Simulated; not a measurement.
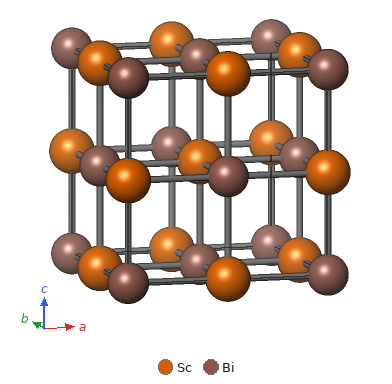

The structure above is drawn in ball-and-stick style and viewed slightly off an axis. The lines enclose the conventional unit cell; boundary atoms appear with their images.

Cell constants: a = 6.01 Å, b = 6.01 Å, c = 6.01 Å, α = 90.00°, β = 90.00°, γ = 90.00°.

Bonds shown: Bi–Sc up to 3.79 Å (cut-off distances).

### Find the formula by counting the atoms in the cell.

ScBi. The cell holds 4 Sc, 4 Bi, counting shared atoms by their share.

### Identify the Bravais lattice.

Face-centred cubic.

### What is the Hermann-Mauguin symbol of the space group?

Fm-3m (No. 225), with Sc on 4b and Bi on 4a.

### Which prototype does it follow?

Rock salt (NaCl type).

### What are the neighbours of Sc?

Six Bi in an octahedral arrangement at about 3.0 Å.

### What extended units do the bonds make?

The bonds build a three-dimensional framework.

Source of the structure: a structure listed in the Materials Project. The cell was then strained or its atoms displaced on purpose. It was the input of a calculation with the program.

Timing: the r2SCAN single point behind this (2 atoms in its input) took 27 s (wall time) on one thread (processor not recorded). Command: `dft run input.yaml --threads 1 --pin off --max-ram 1331MiB --backend cpu --events-out ev --progress --plain --runs-dir out`. The program was a development build.
